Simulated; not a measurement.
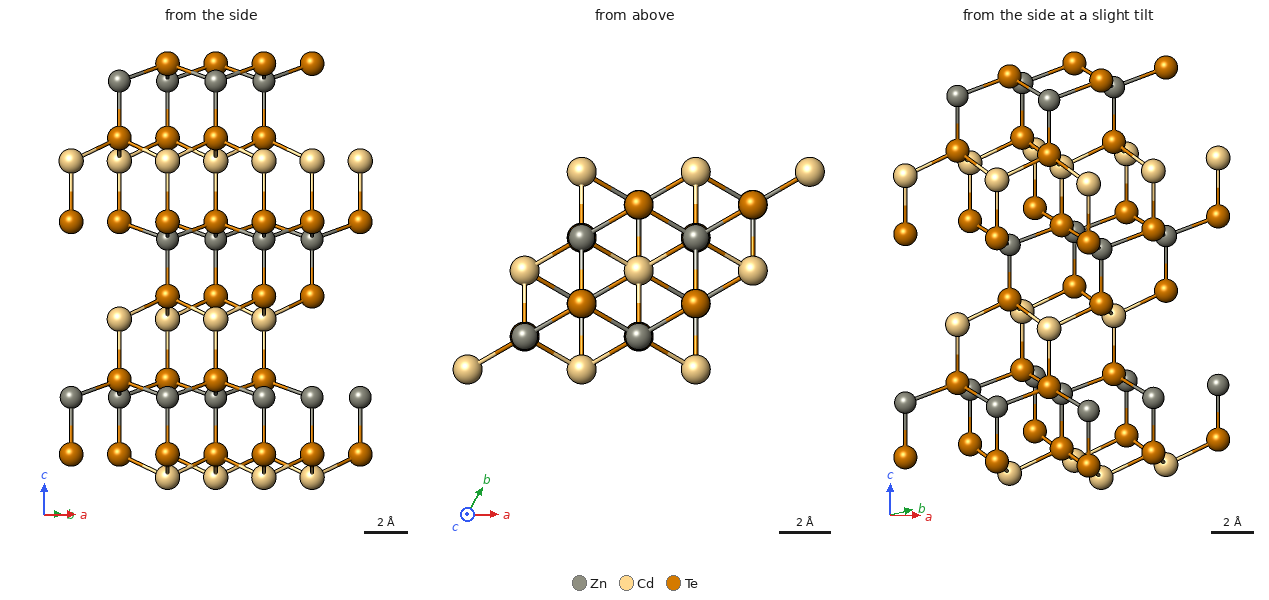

A ball-and-stick picture of a periodic slab, seen from the side, from above and from the side at a slight tilt. The surface normal points up in side views; the vacuum is left out. 2×2 cells are drawn in the plane, with atoms at the edges repeated.

The cell holds 3 Zn, 3 Cd, 6 Te.

Q: How is each face terminated?

A: The top face ends in Te, the bottom face in Cd. The faces differ, so the slab can carry a dipole.

Q: Give the thickness from the bottom atom to the top atom.

A: About 19 Å from the lowest to the highest atom.

Q: What is the stacking of atomic planes, top to bottom?

A: Twelve planes: Te / Zn / Te / Cd / Te / Zn / Te / Cd / Te / Zn / Te / Cd.

The structure comes from a structure listed in the Materials Project. The crystal was then opened or pressed together across a cut. It went into a calculation with the program.

Run time: the PBE single point behind this (12 atoms in its input) took 67 s (wall time) on 2 threads of Intel Xeon at 2.8 GHz (Skylake/Cascade Lake), with a peak memory of 1.2 GiB. The host was shared, so the time is rough. The program was a development build.
